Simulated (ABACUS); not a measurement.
**Band-structure run of NiO (part 2 of 2)**

NiO (Fm-3m, 2 atoms in the cell); Kohn-Sham DFT of a periodic cell, LDA, PseudoDojo NC SR 0.4.1 LDA standard, spin-polarised (ABACUS 3.10.1); cutoff 1333.36 eV, 9×9×9 k-mesh, fermi-dirac of 0.05 eV, collinear spins. The structure derives from an entry of the Crystallography Open Database. The run did not end well.

Geometry of the input (Å; fractional positions):
```
0.0000  2.0859  2.0859
2.0859  0.0000  2.0859
2.0859  2.0859  0.0000
Ni 0.0000  0.0000  0.0000
O  0.5000  0.5000  0.5000
```

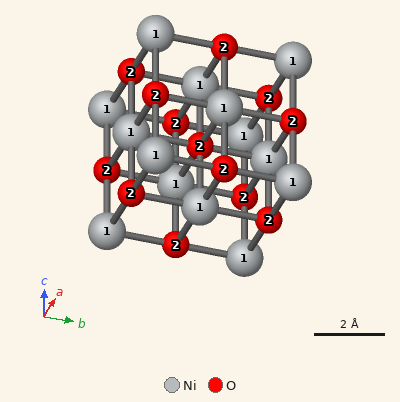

The structure (ball-and-stick view of the cell 4 times as large as that of the calculation, set on its symmetry axes, seen at an oblique angle; atoms are numbered from 1 in the order of the input).

What the program printed, continued
```
----------------------------------------------------------

 PW ALGORITHM --------------- ION=   1  ELEC=   6--------------------------------
          total magnetism (Bohr mag/cell) = 0.64146748616
       absolute magnetism (Bohr mag/cell) = 0.642379135009
                        nelec for spin up = 12.3207337431
                      nelec for spin down = 11.6792662569

 Density error is 8.26265718843e-06
                          Error Threshold = 5.83449779255e-07
----------------------------------------------------------
     Energy           Rydberg                 eV
----------------------------------------------------------
 E_KohnSham     -368.2386308586      -5010.1436033953
 E_Harris       -368.2118585148      -5009.7793469716
 E_Fermi        1.0423022372         14.1812494646
----------------------------------------------------------

 PW ALGORITHM --------------- ION=   1  ELEC=   7--------------------------------
          total magnetism (Bohr mag/cell) = 0.628282378787
       absolute magnetism (Bohr mag/cell) = 0.629253283706
                        nelec for spin up = 12.3141411894
                      nelec for spin down = 11.6858588106

 Density error is 5.01307515788e-06
                          Error Threshold = 3.44277382851e-08
----------------------------------------------------------
     Energy           Rydberg                 eV
----------------------------------------------------------
 E_KohnSham     -368.2386321009      -5010.1436202986
 E_Harris       -368.2252172654      -5009.9611020971
 E_Fermi        1.0424385366         14.1831039123
----------------------------------------------------------

 PW ALGORITHM --------------- ION=   1  ELEC=   8--------------------------------
          total magnetism (Bohr mag/cell) = 0.604316501775
       absolute magnetism (Bohr mag/cell) = 0.60526960536
                        nelec for spin up = 12.3021582509
                      nelec for spin down = 11.6978417491

 Density error is 4.96839828712e-06
                          Error Threshold = 2.08878131578e-08
----------------------------------------------------------
     Energy           Rydberg                 eV
----------------------------------------------------------
 E_KohnSham     -368.2386424539      -5010.1437611578
 E_Harris       -368.2311358303      -5010.0416283036
 E_Fermi        1.0424325017         14.1830218041
----------------------------------------------------------

 PW ALGORITHM --------------- ION=   1  ELEC=   9--------------------------------
          total magnetism (Bohr mag/cell) = 0.604930987741
       absolute magnetism (Bohr mag/cell) = 0.605884330949
                        nelec for spin up = 12.3024654939
                      nelec for spin down = 11.6975345061

 Density error is 4.91788938482e-06
                          Error Threshold = 2.07016595297e-08
----------------------------------------------------------
     Energy           Rydberg                 eV
----------------------------------------------------------
 E_KohnSham     -368.2383731421      -5010.1400969824
 E_Harris       -368.2311271856      -5010.0415106868
 E_Fermi        1.0424386297         14.1831051787
----------------------------------------------------------

 PW ALGORITHM --------------- ION=   1  ELEC=  10--------------------------------
          total magnetism (Bohr mag/cell) = 0.711863027583
       absolute magnetism (Bohr mag/cell) = 0.712953532567
                        nelec for spin up = 12.3559315138
                      nelec for spin down = 11.6440684862

 Density error is 4.86172086195e-06
                          Error Threshold = 2.04912057701e-08
----------------------------------------------------------
     Energy           Rydberg                 eV
----------------------------------------------------------
 E_KohnSham     -368.2382891055      -5010.1389536062
 E_Harris       -368.2559595909      -5010.3793728945
 E_Fermi        1.0435068472         14.1976390239
----------------------------------------------------------

[... 80 further cycles ...]
 PW ALGORITHM --------------- ION=   1  ELEC=  91--------------------------------
          total magnetism (Bohr mag/cell) = 0.90982089533
       absolute magnetism (Bohr mag/cell) = 0.911862486017
                        nelec for spin up = 12.4549104477
                      nelec for spin down = 11.5450895523

 Density error is 9.44324902734e-05
                          Error Threshold = 9.2271326171e-09
----------------------------------------------------------
     Energy           Rydberg                 eV
----------------------------------------------------------
 E_KohnSham     -368.2380009880      -5010.1350335667
 E_Harris       -368.2547824142      -5010.3633565839
 E_Fermi        1.0456588133         14.2269180243
----------------------------------------------------------

 PW ALGORITHM --------------- ION=   1  ELEC=  92--------------------------------
          total magnetism (Bohr mag/cell) = 0.966199937358
       absolute magnetism (Bohr mag/cell) = 0.968938139341
                        nelec for spin up = 12.4830999687
                      nelec for spin down = 11.5169000313

 Density error is 0.000240426120952
                          Error Threshold = 9.2271326171e-09
----------------------------------------------------------
     Energy           Rydberg                 eV
----------------------------------------------------------
 E_KohnSham     -368.2377240592      -5010.1312657567
 E_Harris       -368.2553364565      -5010.3708947157
 E_Fermi        1.0467900173         14.2423088450
----------------------------------------------------------

 PW ALGORITHM --------------- ION=   1  ELEC=  93--------------------------------
          total magnetism (Bohr mag/cell) = 1.01654795673
       absolute magnetism (Bohr mag/cell) = 1.01995336015
                        nelec for spin up = 12.5082739784
                      nelec for spin down = 11.4917260216

 Density error is 0.000420967595468
                          Error Threshold = 9.2271326171e-09
----------------------------------------------------------
     Energy           Rydberg                 eV
----------------------------------------------------------
 E_KohnSham     -368.2379028818      -5010.1336987629
 E_Harris       -368.2634028988      -5010.4806442937
 E_Fermi        1.0476576205         14.2541131926
----------------------------------------------------------

 PW ALGORITHM --------------- ION=   1  ELEC=  94--------------------------------
          total magnetism (Bohr mag/cell) = 0.891768130093
       absolute magnetism (Bohr mag/cell) = 0.893641193372
                        nelec for spin up = 12.445884065
                      nelec for spin down = 11.554115935

 Density error is 6.77851596931e-05
                          Error Threshold = 9.2271326171e-09
----------------------------------------------------------
     Energy           Rydberg                 eV
----------------------------------------------------------
 E_KohnSham     -368.2382506473      -5010.1384303561
 E_Harris       -368.2543820385      -5010.3579091929
 E_Fermi        1.0453402873         14.2225842561
----------------------------------------------------------

 PW ALGORITHM --------------- ION=   1  ELEC=  95--------------------------------
          total magnetism (Bohr mag/cell) = 0.777402039085
       absolute magnetism (Bohr mag/cell) = 0.778659803877
                        nelec for spin up = 12.3887010195
                      nelec for spin down = 11.6112989805

 Density error is 1.19679401152e-05
                          Error Threshold = 9.2271326171e-09
----------------------------------------------------------
     Energy           Rydberg                 eV
----------------------------------------------------------
 E_KohnSham     -368.2385379349      -5010.1423391039
 E_Harris       -368.2471388042      -5010.2593599340
 E_Fermi        1.0439803287         14.2040810703
----------------------------------------------------------

 PW ALGORITHM --------------- ION=   1  ELEC=  96--------------------------------
          total magnetism (Bohr mag/cell) = 0.79607400092
       absolute magnetism (Bohr mag/cell) = 0.79740353267
                        nelec for spin up = 12.3980370005
                      nelec for spin down = 11.6019629995

 Density error is 1.55225724738e-05
                          Error Threshold = 9.2271326171e-09
----------------------------------------------------------
     Energy           Rydberg                 eV
----------------------------------------------------------
 E_KohnSham     -368.2378059281      -5010.1323796403
 E_Harris       -368.2478051227      -5010.2684256624
 E_Fermi        1.0441664442         14.2066133020
----------------------------------------------------------

 PW ALGORITHM --------------- ION=   1  ELEC=  97--------------------------------
          total magnetism (Bohr mag/cell) = 0.589881887758
       absolute magnetism (Bohr mag/cell) = 0.590806642705
                        nelec for spin up = 12.2949409439
                      nelec for spin down = 11.7050590561

 Density error is 4.53884945637e-06
                          Error Threshold = 9.2271326171e-09
----------------------------------------------------------
     Energy           Rydberg                 eV
----------------------------------------------------------
 E_KohnSham     -368.2375816516      -5010.1293282020
 E_Harris       -368.2431979855      -5010.2057423450
 E_Fermi        1.0425148192         14.1841417912
----------------------------------------------------------

 PW ALGORITHM --------------- ION=   1  ELEC=  98--------------------------------
          total magnetism (Bohr mag/cell) = 0.314317796159
       absolute magnetism (Bohr mag/cell) = 0.315659524457
                        nelec for spin up = 12.1571588981
                      nelec for spin down = 11.8428411019

 Density error is 9.47364425575e-05
                          Error Threshold = 9.2271326171e-09
----------------------------------------------------------
     Energy           Rydberg                 eV
----------------------------------------------------------
 E_KohnSham     -368.2389383138      -5010.1477865385
 E_Harris       -368.3077076362      -5011.0834411709
 E_Fermi        1.0433105823         14.1949687029
----------------------------------------------------------

 PW ALGORITHM --------------- ION=   1  ELEC=  99--------------------------------
[... levels at 70 k points of this process ...]

          total magnetism (Bohr mag/cell) = 0.230508
       absolute magnetism (Bohr mag/cell) = 0.231726
                        nelec for spin up = 12.1153
                      nelec for spin down = 11.8847

 Density error is 0.000167714520272
                          Error Threshold = 9.22713261710e-09
----------------------------------------------------------
     Energy           Rydberg                 eV
----------------------------------------------------------
 E_KohnSham     -368.2390950911      -5010.1499196023
 E_KS(sigma->0) -368.2384985791      -5010.1418036408
 E_Harris       -368.3595330456      -5011.7885620392
 E_band         -23.5701506161       -320.6883510976
 E_one_elec     -186.6752773959      -2539.8474483147
 E_Hartree      108.2527241060       1472.8538718630
 E_xc           -50.4612737959       -686.5608519618
 E_Ewald        -239.2233075094      -3254.8000765339
 E_entropy(-TS) -0.0011930239        -0.0162319230
 E_descf        -0.1307674720        -1.7791827319
 E_exx          0.0000000000         0.0000000000
 E_Fermi        1.0438504143         14.2023134941
----------------------------------------------------------

 PW ALGORITHM --------------- ION=   1  ELEC= 100--------------------------------
          total magnetism (Bohr mag/cell) = 0.157574434210
       absolute magnetism (Bohr mag/cell) = 0.158469518051
                        nelec for spin up = 12.0787872171
                      nelec for spin down = 11.9212127829

 Density error is 0.000283543972649
                          Error Threshold = 9.22713261710e-09
----------------------------------------------------------
     Energy           Rydberg                 eV
----------------------------------------------------------
 E_KohnSham     -368.2390706921      -5010.1495876379
 E_KS(sigma->0) -368.2385071142      -5010.1419197671
 E_Harris       -368.4132928676      -5012.5200019417
 E_band         -23.5605181864       -320.5572951680
 E_one_elec     -186.6320137609      -2539.2588163622
 E_Hartree      108.2459970338       1472.7623453514
 E_xc           -50.4617566918       -686.5674220987
 E_Ewald        -239.2233075094      -3254.8000765339
 E_entropy(-TS) -0.0011271558        -0.0153357416
 E_descf        -0.1668626081        -2.2702822531
 E_exx          0.0000000000         0.0000000000
 E_Fermi        1.0441967288         14.2070253443
----------------------------------------------------------

 !! convergence has not been achieved @_@
The vacuum level is 10.7493542316 eV

 STATE ENERGY(eV) AND OCCUPATIONS    NSPIN == 2
SPIN UP :
 1/35 kpoint (Cartesian) = 0.0000 0.0000 0.0000 (495 pws)
       1       -88.0205     0.00137174
       2       -48.8327     0.00137174
       3       -48.8327     0.00137174
       4       -48.8327     0.00137174
       5       -5.97521     0.00137174
       6        11.0650     0.00137174
       7        11.0650     0.00137174
       8        11.0650     0.00137174
       9        12.4293     0.00137174
      10        12.4293     0.00137174
      11        12.4293     0.00137174
      12        12.5067     0.00137174
      13        12.5067     0.00137174
      14        15.9132    2.07852e-18
      15        31.9981        0.00000
      16        33.2259        0.00000
      17        33.2259        0.00000
      18        33.2259        0.00000
      19        36.6303        0.00000
      20        36.6303        0.00000
      21        36.6303        0.00000
      22        40.1850        0.00000
      23        40.1850        0.00000

 2/35 kpoint (Cartesian) = 0.026634 0.026634 0.026634 (505 pws)
       1       -88.0202      0.0109739
       2       -48.8367      0.0109739
       3       -48.8332      0.0109739
       4       -48.8332      0.0109739
       5       -5.83240      0.0109739
       6        10.1062      0.0109739
       7        10.4993      0.0109739
       8        10.4993      0.0109739
       9        12.5275      0.0109739
      10        12.5275      0.0109739
      11        12.6567      0.0109739
      12        13.1200      0.0109739
      13        13.1200      0.0109739
      14        16.6932    2.78982e-24
      15        29.7383        0.00000
      16        32.7230        0.00000
      17        32.7230        0.00000
      18        34.1632        0.00000
      19        35.8908        0.00000
      20        35.8908        0.00000
      21        38.3379        0.00000
      22        42.0338        0.00000
      23        42.0338        0.00000

 3/35 kpoint (Cartesian) = 0.053268 0.053268 0.053268 (506 pws)
       1       -88.0193      0.0109739
       2       -48.8468      0.0109739
       3       -48.8346      0.0109739
       4       -48.8346      0.0109739
       5       -5.44723      0.0109739
       6        8.45653      0.0109739
       7        9.69106      0.0109739
       8        9.69106      0.0109739
       9        12.7635      0.0109739
      10        12.7635      0.0109739
      11        12.9507      0.0109739
      12        14.0761      0.0102286
      13        14.0761      0.0102286
      14        18.1796    3.42492e-37
      15        27.0434        0.00000
      16        31.0701        0.00000
      17        31.0701        0.00000
      18        34.5914        0.00000
      19        36.2353        0.00000
      20        36.2353        0.00000
      21        41.7254        0.00000
      22        44.6968        0.00000
      23        44.6968        0.00000

 4/35 kpoint (Cartesian) = 0.079901 0.079901 0.079901 (507 pws)
       1       -88.0182      0.0109739
       2       -48.8583      0.0109739
       3       -48.8362      0.0109739
       4       -48.8362      0.0109739
       5       -4.95787      0.0109739
       6        6.97793      0.0109739
       7        9.07390      0.0109739
       8        9.07390      0.0109739
       9        13.0441      0.0109739
      10        13.0441      0.0109739
      11        13.2984      0.0109739
      12        14.8802    1.55932e-08
      13        14.8802    1.55932e-08
      14        19.3863    1.13183e-47
      15        25.0737        0.00000
      16        29.3917        0.00000
      17        29.3917        0.00000
      18        35.0527        0.00000
      19        37.6649        0.00000
      20        37.6649        0.00000
      21        42.5153        0.00000
      22        45.0807        0.00000
      23        45.0807        0.00000

 5/35 kpoint (Cartesian) = 0.10654 0.10654 0.10654 (507 pws)
       1       -88.0176      0.0109739
       2       -48.8658      0.0109739
       3       -48.8372      0.0109739
       4       -48.8372      0.0109739
       5       -4.59908      0.0109739
       6        6.09531      0.0109739
       7        8.74713      0.0109739
       8        8.74713      0.0109739
       9        13.2352      0.0109739
      10        13.2352      0.0109739
      11        13.5907      0.0109739
      12        15.3443    1.45171e-12
      13        15.3443    1.45171e-12
      14        19.8228    1.82936e-51
      15        24.2399        0.00000
      16        28.4109        0.00000
      17        28.4109        0.00000
      18        35.5701        0.00000
      19        39.4734        0.00000
      20        39.4734        0.00000
      21        41.1158        0.00000
      22        43.4124        0.00000
      23        43.4124        0.00000

 6/35 kpoint (Cartesian) = 0.0000 0.0000 0.053268 (507 pws)
       1       -88.0201     0.00823045
       2       -48.8364     0.00823045
       3       -48.8342     0.00823045
       4       -48.8342     0.00823045
       5       -5.78830     0.00823045
       6        9.60640     0.00823045
       7        10.6835     0.00823045
       8        10.6835     0.00823045
       9        12.3078     0.00823045
      10        12.5521     0.00823045
      11        12.8469     0.00823045
      12        12.8469     0.00823045
      13        13.2907     0.00823045
      14        17.0225    2.88912e-27
      15        29.9452        0.00000
      16        32.0491        0.00000
      17        32.0491        0.00000
      18        32.8987        0.00000
      19        36.2365        0.00000
      20        38.6787        0.00000
      21        38.6787        0.00000
      22        40.4498        0.00000
      23        43.0857        0.00000

[... levels at 64 further k points ...]

------------------------------------------------------------------------------------------
 TOTAL-FORCE (eV/Angstrom)
------------------------------------------------------------------------------------------
                       Ni1         0.0000000000         0.0000000000         0.0000000000
                        O1         0.0000000000         0.0000000000         0.0000000000
------------------------------------------------------------------------------------------

----------------------------------------------------------------
 TOTAL-STRESS (KBAR)
----------------------------------------------------------------
      -238.6032292301        -0.0000000000         0.0000000000
        -0.0000000000      -238.6032292301         0.0000000000
        -0.0000000000         0.0000000000      -238.6032292301
----------------------------------------------------------------
 TOTAL-PRESSURE: -238.603229 KBAR

 --------------------------------------------
 !FINAL_ETOT_IS -5010.1495876379303809 eV
 --------------------------------------------
```

What the run reported

```tsv
quantity	value
outcome	not converged
space group (tolerance 0.01 Å)	Fm-3m (225)
electrons treated	24
free energy	−5010.1496 eV
Fermi energy of the self-consistent step	14.207 eV
gap on the k-point mesh	none (metallic)
net moment of the cell	0.16 μB
integrated absolute moment	0.16 μB
pressure	−23.86 GPa
largest force (length of the vector)	under 0.001 eV/Å
```

What went wrong

The run did not converge. Its last values are not results. Further notes kept with the run: SCF not converged.

Hardware used: 4 MPI ranks of Intel Xeon 6975P-C (Granite Rapids). The host was shared with other jobs.
